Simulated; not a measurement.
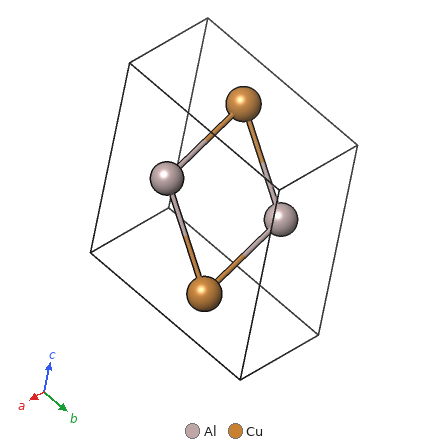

System: a slab cut from Al₂Cu (slab content Al₆Cu₄), space group Fm-3m (No. 225). The picture shows the bulk cell.

Structure:
```yaml
crystal:
  lattice:
    - [-2.02740, 2.02740, 2.86700]
    - [2.02740, -2.02740, 2.86700]
    - [2.02740, 2.02740, -2.86700]
  atoms:
    - { symbol: Al, position: [0.75000, 0.25000, 0.50000] }
    - { symbol: Al, position: [0.25000, 0.75000, 0.50000] }
    - { symbol: Cu, position: [0.50000, 0.50000, 0.00000] }
```

Input of one of the runs behind the figure:
```
crystal:
  lattice:
    - [4.0547150342, 0.0, 0.0]
    - [0.0, 4.0547150342, 0.0]
    - [0.0, 0.0, 23.6009625446]
  atoms:
    - { symbol: Cu, position: [0.0, 0.0, 0.3177836491] }
    - { symbol: Al, position: [0.0, 0.5, 0.3785224327] }
    - { symbol: Al, position: [0.5, 0.0, 0.3785224327] }
    - { symbol: Cu, position: [0.5, 0.5, 0.4392612164] }
    - { symbol: Al, position: [0.5, 0.0, 0.5] }
    - { symbol: Al, position: [0.0, 0.5, 0.5] }
    - { symbol: Cu, position: [0.0, 0.0, 0.5607387836] }
    - { symbol: Al, position: [0.0, 0.5, 0.6214775673] }
    - { symbol: Al, position: [0.5, 0.0, 0.6214775673] }
    - { symbol: Cu, position: [0.5, 0.5, 0.6822163509] }
basis:
  ecutwfc: 500
kpoints:
  mp_grid: { grid: [9, 9, 1] }
hamiltonian:
  xc: r2scan
scf:
  occupations: { method: gaussian, width: 0.1 }
output:
  forces: true
  eigenvalues: true
  write_density: true
  write_potential: true
  elf: true
  volumetric_format: npy
relax:
  adjacent_minimum: "off"
  f_tol: 0.02
  max_steps: 60
efield:
  axis: 3
  dipole_correction: true
  ramp_width: 0.04
```

Launched with:
```bash
dft run input.yaml --threads 2 --pin off --max-ram 5120MiB --backend cpu --events-out ev --progress --plain --runs-dir out
```

Calculation: spacing and rumpling of the atomic planes of a slab cut from the relaxed bulk cell along the Miller plane (conventional indices), bottom to top, after all atoms relax, plane waves with PAW datasets, Γ-centred k mesh. Level: r2SCAN, no spin polarisation.

| setting | value |
| --- | --- |
| space group in which the indices count | 139 |
| Miller index h | 0 |
| Miller index k | 0 |
| Miller index l | 1 |
| top plane | Cu |
| bottom plane | Cu |
| planes | 7 |
| surface cell | (1, 1) |
| slab thickness as cut | 8.6 Å |
| vacuum | 15 Å |
| surface area | 16.44 Å² |
| surface a | 4.055 Å |
| surface b | 4.055 Å |
| surface angle | 90 ° |
| slab atoms | 10 |
| wave cutoff | 500 eV |
| k mesh | 9×9×1 |
| occupations | Gaussian |
| smearing width | 0.1 eV |
| boundary | dipole corrected |

Describe the result: the spacing change of each pair of planes. The cases: 1–2; 2–3; 3–4; 4–5; 5–6; 6–7.

The least value, −0.122 Å, is that of 1–2 and 6–7, and the largest, 0.019 Å, that of 2–3 and 5–6. In rising order: 1–2 (−0.122), 6–7 (−0.122), 3–4 (−0.015), 4–5 (−0.015), 2–3 (0.019), 5–6 (0.019), in Å. The spacing to next, in Å, is 1.312 for 1–2, 1.452 for 2–3, 1.419 for 3–4, 1.419 for 4–5, 1.452 for 5–6 and 1.311 for 6–7. The content of the two planes is Cu and Al2 for 1–2, Al2 and Cu for 2–3, Cu and Al2 for 3–4, Al2 and Cu for 4–5, Cu and Al2 for 5–6 and Al2 and Cu for 6–7.

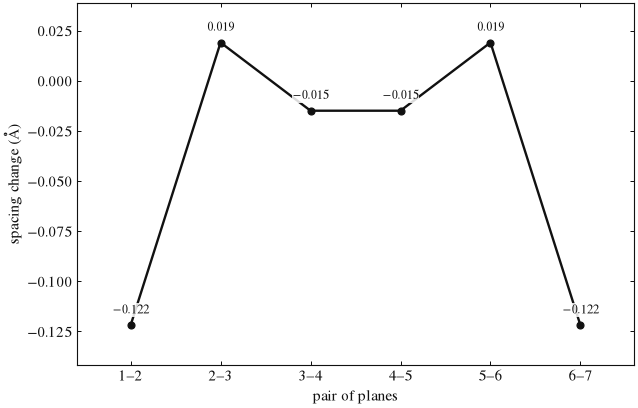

Caveats: k mesh lowers the symmetry; xc potential rough in thin density.

Wall time of the runs, where recorded: r2SCAN single point (2 runs, 3 to 10 atoms), 9.9 to 33 s each; r2SCAN relaxation (10 atoms), 2.1 min. They ran on 2 threads of Intel Xeon Platinum 8488C (Sapphire Rapids). This isn't a like-for-like benchmark. The hosts were shared with other jobs. The program was a development build.
